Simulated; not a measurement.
Input

```
crystal:
  lattice:
    - [3.1829541699, 0.0, 0.0]
    - [-1.591477085, 2.7565191702, 0.0]
    - [0.0, 0.0, 28.53221786]
  atoms:
    - { symbol: W, position: [0.6666666667, 0.3333333333, 0.43436168] }
    - { symbol: W, position: [0.6666666667, 0.3333333333, 0.88553378] }
    - { symbol: W, position: [0.0, 0.0, 0.65928643] }
    - { symbol: S, position: [0.6666666667, 0.3333333333, 0.60462521] }
    - { symbol: S, position: [0.0, 0.0, 0.37971025] }
    - { symbol: S, position: [0.0, 0.0, 0.83084828] }
    - { symbol: S, position: [0.6666666667, 0.3333333333, 0.71395221] }
    - { symbol: S, position: [0.0, 0.0, 0.48903042] }
    - { symbol: S, position: [0.0, 0.0, 0.94018573] }
hamiltonian:
  xc: rpbe
  pseudopotentials: { kind: paw }
  dispersion: d4
kpoints:
  mp_grid: { grid: [7, 7, 1] }
scf:
  occupations: { method: fermi_dirac, width: 0.05 }
output:
  forces: true
  stress: true
  eigenvalues: true
  write_density: true
  write_potential: true
  elf: true
  volumetric_format: npy
relax:
  f_tol: 0.01
  max_steps: 40
  cell: { stress_tol: 0.05 }
```

Command:

```sh
dft run input.yaml --threads 4 --pin off --max-ram 11264MiB --backend cpu --events-out ev --progress --plain --runs-dir out
```

Below, planes, directions and counts refer to the conventional cell (a = 3.14 Å, b = 3.14 Å, c = 26.66 Å, α = 90.00°, β = 90.00°, γ = 120.00°).

The fields are those of the run's last geometry, not of the input's.

Space group P-6m2 (the run itself found P3m1); a cell that goes back to a database of computed crystals (as listed there, or changed since), not necessarily the ambient phase.

Theory: Kohn-Sham DFT of a periodic cell, RPBE with D4, built-in PAW.

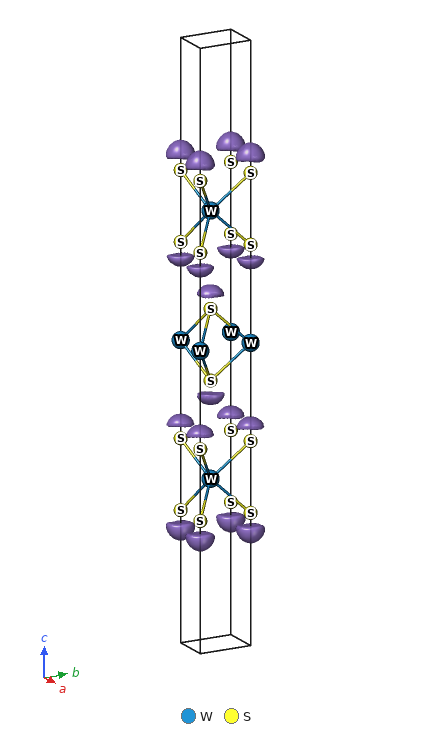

WS2. Isosurface of the ELF at 0.9 (purple), seen slightly off an axis. Core shells and regions of very low density are left out. Sticks mark near contacts.

> Identify the bonds, lone pairs and shells in this picture.

The surface consists of six lobes on S, pointing away from the bonds (lone pairs), counted in one cell of 9 atoms. Any copies at cell faces, edges or corners count once. Profiles from the grid: W–S (2.40 Å): the ELF peaks at about 0.85 in the valence shell of S, 0.8 Å from its nucleus, and is about 0.50 at the midpoint.

> Does the calculation make it a metal, or give it a gap?

It is gapped, with a Kohn–Sham gap of 1.1 eV at the computed k-points, an upper bound to the gap of this method.

The RPBE+D4 cell relaxation behind this (9 atoms in its input) took 20 s (wall time) on 4 threads of Arm Neoverse V1, with a peak memory of 0.61 GiB. The host was shared, so the time is rough. The program was a development build.
